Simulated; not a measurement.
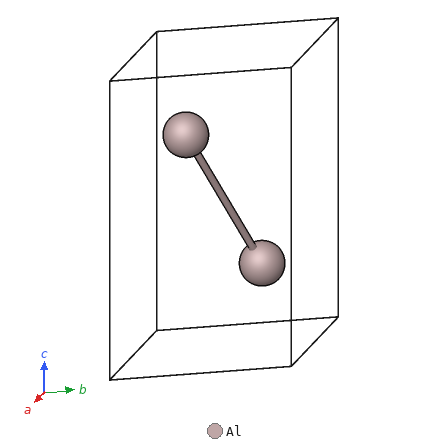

System: Al, space group P6_3/mmc (No. 194). The picture shows the cell.

Structure:
```yaml
crystal:
  lattice:
    - [2.84031, 0.00000, 0.00000]
    - [-1.42016, 2.45978, 0.00000]
    - [0.00000, 0.00000, 4.67522]
  atoms:
    - { symbol: Al, position: [0.66667, 0.33333, 0.75000] }
    - { symbol: Al, position: [0.33333, 0.66667, 0.25000] }
```

Calculation: mode Grüneisen parameters, minus d ln(frequency) over d ln(volume), from cells at 0.98 and 1.02 times the rest volume with shape and atoms relaxed, modes matched by rank; plane waves with PAW datasets, Γ-centred k mesh. Level: PBEsol, no spin polarisation.

```csv
setting,value
wave cutoff,420 eV
k mesh,18×18×10
occupations,Fermi–Dirac
smearing width,0.15 eV
phonon method,linear response
q mesh,1×1×1
```

Describe the result: the mode Grüneisen parameters against frequency.

They run from 2.01 to 2.05; none is negative, so every mode shown stiffens under compression.

```tsv
at	frequency (cm⁻¹)	γ
(0 0 0)	145.4	2.05
(0 0 0)	145.4	2.05
(0 0 0)	312.3	2.01
```

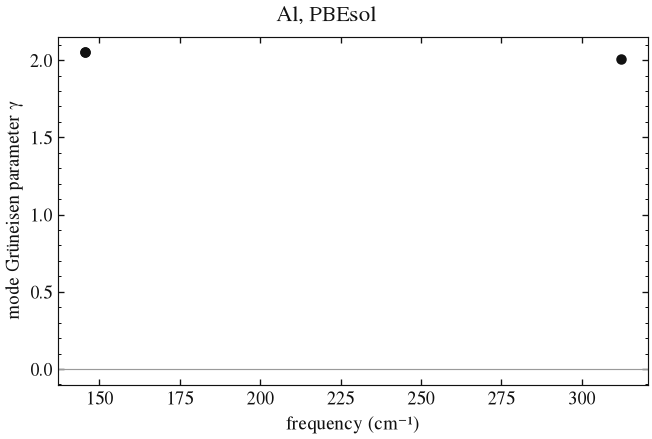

Caveats: metal sensitive to the k mesh.

Wall times: PBEsol fixed-volume relaxation (2 runs, 2 atoms), 6 to 6.2 s each; PBEsol cell relaxation (2 atoms), 8.6 s; PBEsol phonon run (3 runs), 12 to 13 s each. They ran on one thread of Intel Xeon 6975P-C (Granite Rapids). Each time covers all that its run computed. The hosts were shared, and the program was a development build.
